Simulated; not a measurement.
System: InSe, space group C2/m (No. 12).

Input file:
```
crystal:
  lattice:
    - [5.8410472406, -2.0415416338, 0.021478139]
    - [5.8410472406, 2.0415416338, 0.021478139]
    - [-1.576418589, 0.0, 4.1315666105]
  atoms:
    - { symbol: In, position: [0.8848491214, 0.8848491214, 0.018808229] }
    - { symbol: In, position: [0.1151508786, 0.1151508786, 0.981191771] }
    - { symbol: Se, position: [0.6525369284, 0.6525369284, 0.6327224293] }
    - { symbol: Se, position: [0.3474630716, 0.3474630716, 0.3672775707] }
basis:
  ecutwfc: 420
kpoints:
  mp_grid: { grid: [10, 10, 8] }
hamiltonian:
  xc: lda
scf:
  occupations: { method: fixed }
output:
  forces: true
  stress: true
  eigenvalues: true
elastic:
  mode: clamped_ion
  stencil: two_point
```

Launched with:
```bash
dft run input.yaml --threads 4 --pin off --max-ram 12288MiB --backend cpu --events-out ev --progress --plain --runs-dir out
```

Method: elastic stress-strain coefficients at zero temperature from small strains of the given cell, Voigt order xx yy zz yz xz xy, Cartesian axes of the cell vectors; plane waves with PAW datasets, Γ-centred k mesh. Level: LDA, no spin polarisation.

wave cutoff 420 eV; k mesh 10×10×8; occupations fixed; ions clamped; strain amplitude 0.002.

What does the calculation give for the Young's modulus as a function of direction in the xy, xz and yz planes?

Over all directions E runs from 36 to 155 GPa, a ratio of 4.3, a strong anisotropy. E is 126 GPa along x, 60 GPa along y and 41 GPa along z, and 72 GPa along the body diagonal x + y + z. The Hill averages are K = 64 GPa and G = 35 GPa with the ions clamped, Poisson's ratio 0.27; K/G = 1.84.

Stiffness matrix C (GPa), Voigt order:
|  | xx | yy | zz | yz | xz | xy |
| --- | --- | --- | --- | --- | --- | --- |
| xx | 150.3 | 32.0 | 42.3 | 0.0 | 14.5 | 0.0 |
| yy | 32.0 | 110.4 | 52.1 | 0.0 | −16.7 | 0.0 |
| zz | 42.3 | 52.1 | 80.1 | 0.0 | 15.9 | 0.0 |
| yz | 0.0 | 0.0 | 0.0 | 47.5 | 0.0 | −19.4 |
| xz | 14.5 | −16.7 | 15.9 | 0.0 | 49.4 | 0.0 |
| xy | 0.0 | 0.0 | 0.0 | −19.4 | 0.0 | 37.6 |

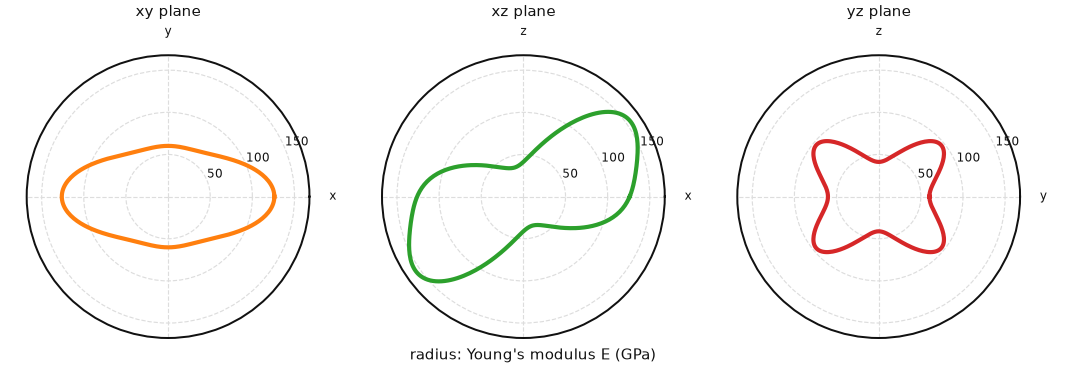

Note: a crossing between the sampled k points may be missed.

Cost: the LDA elastic-constant run behind this (4 atoms in its input) took 81 s (wall time) on 4 threads of Intel Xeon 6975P-C (Granite Rapids), with a peak memory of 1.4 GiB. The host was shared with other jobs. The program was a development build.
